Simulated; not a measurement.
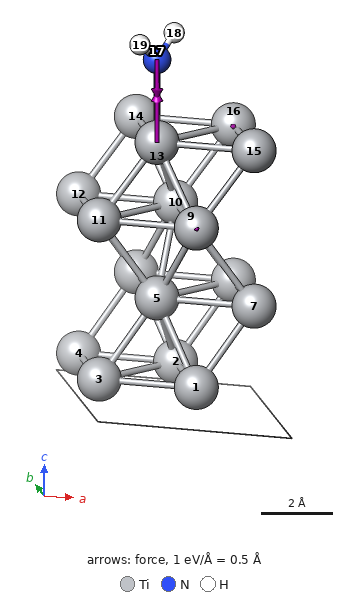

Starting geometry of a slab of composition Ti16H2N (cut from the P6_3/mmc phase) with the computed forces as purple arrows. Style: ball-and-stick. Shown: the cell of the calculation, outlined in the plane, without the vacuum (origin shifted), slightly off an axis.

Case: 1 NH2 a cell, anchor, over a top Ti site. The slab is the (0 0 1) face of Ti with NH2 on it. 8 atoms are held fixed.

Theory: DFT PBE+D3(BJ), scalar-relativistic, plane waves, PAW. Set-up: plane-wave cutoff 420 eV; k-point mesh 4 × 4 × 1; occupations gaussian; smearing width 0.1 eV; collinear spin; dipole correction; atoms relaxed in a fixed cell; force threshold 0.04 eV/Å; at most 100 steps.

Question: What follows when this structure is relaxed?

Answer: It isn't relaxed: the largest force vector, on a Ti atom, is 3.03 eV/Å. The final displacements have little in common with the starting forces (cosine between the two patterns 0.20). The largest move is that of an H atom, 2.35 Å at 70° to the normal (−c side). Largest moves by element: H 2.35 Å, N 1.88 Å, Ti 0.18 Å. The lattice vectors keep their values. Among the contacts that change: N–Ti 3.767 → 2.138 Å, N–Ti 3.767 → 2.259 Å, N–Ti 2.420 → 2.225 Å, Ti–Ti 2.886 → 3.017 Å. New near contacts form, among them: N–Ti (3.77 → 2.14 Å), N–Ti (3.77 → 2.26 Å). Bond angles that change, for instance: Ti–N–H 127.0° → 93.6°, Ti–N–H 127.0° → 136.1°. The energy falls by 1.933 eV per cell of the calculation in 26 accepted moves (28 points after the start). The largest force component left free by the constraints goes from 3 to 0.019 eV/Å. The line search rejected the trial steps at points 4, 24 of the run, counted from 0. The forces were under the threshold at step 18 (counted from 0), but the run went on from there. The program noted that the starting moments weren't kept. The run may lie on a higher electronic state than the lowest, so the end point isn't shown to be the ground-state structure. The run took 54 min on 8 threads of Intel(R) Xeon(R) Processor @ 2.50GHz (Skylake/Cascade Lake), on a shared host, peak memory 4.1 GiB.

Limits of the set-up: the periodic images lie only 5.8 Å apart, so the values are limited by the cell's size.
